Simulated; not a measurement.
System: C (a slab or sheet, periodic in two directions).

Structure:
```xyz
2
Lattice="2.4657 0.0000 0.0000 -1.2328 2.1353 0.0000 0.0000 0.0000 26.0024" Properties=species:S:1:pos:R:3 pbc="T T T"
C     1.2329    0.7118   13.0012
C     0.0000    1.4235   13.0012
```

One of the inputs:
```
crystal:
  lattice:
    - [2.4656677103, 0.0, 0.0]
    - [-1.2328338551, 2.1780374919, 0.0]
    - [0.0, 0.0, 26.0024025614]
  atoms:
    - { symbol: C, position: [0.6666666667, 0.3333333333, 0.5000006356] }
    - { symbol: C, position: [0.3333333333, 0.6666666667, 0.4999993644] }
  periodic: [true, true, false]
basis:
  ecutwfc: 420
kpoints:
  mp_grid: { grid: [21, 21, 1] }
  band_path:
    path:
      - [0, 0, 0]
      - [0.5, 0, 0]
      - [0.333333333333, 0.333333333333, 0]
      - [0, 0, 0]
    npoints: 8
hamiltonian:
  xc: pbe
  dispersion: d3bj
scf:
  occupations: { method: gaussian, width: 0.1 }
output:
  forces: true
  stress: true
  eigenvalues: true
relax:
  adjacent_minimum: "off"
  f_tol: 0.01
  max_steps: 40
```

How it was computed, with an electronic-structure code: a free-standing sheet under strain in its plane, atoms relaxed at each strain, energy counts from the given unstrained cell, the sheet is isolated along c, plane waves with PAW datasets, Γ-centred k mesh. Level: PBE with D3(BJ), no spin polarisation.

- wave cutoff: 420 eV
- k mesh: 21×21×1
- occupations: Gaussian
- smearing width: 0.1 eV
- boundary: isolated
- strain kind: along y

Predict the energy change against strain. The strain takes the values −2, 0, 2, 5 %.

The energy rises on both sides of the starting structure, which is therefore a minimum along this path. The energy change is 24 meV/cell at strain −2 % and 133 meV/cell at 5 %; the lowest computed point is at strain 0 % (0 meV/cell).

| strain (%) | energy change (meV/cell) |
| --- | --- |
| −2 | 24 |
| 0 | 0 |
| 2 | 22 |
| 5 | 133 |

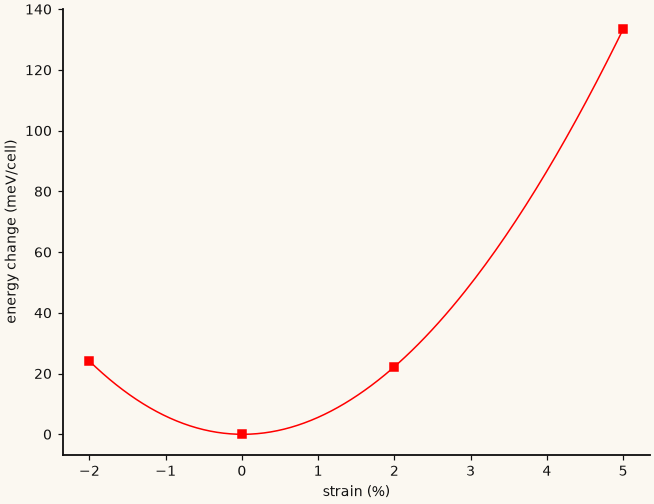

Keep in mind: a crossing between the sampled k points may be missed; bands touch, and spin-orbit coupling could open a gap; odd k mesh can miss points on the zone edge; structure snapped to symmetry.

Wall-clock times with 2 atoms in the input: PBE+D3(BJ) relaxation (3 runs), 35 to 39 s each on one thread (processor not recorded); PBE+D3(BJ) cell relaxation, 47 s on one thread of Intel Xeon at 2.5 GHz (Skylake/Cascade Lake). Launch command of the longest: `dft run input.yaml --threads 1 --pin off --max-ram 2560MiB --backend cpu --events-out ev --progress --plain --runs-dir out`. The times give a sense of scale, and aren't a controlled comparison. Some hosts were shared, so the times are rough. The program was a development build.
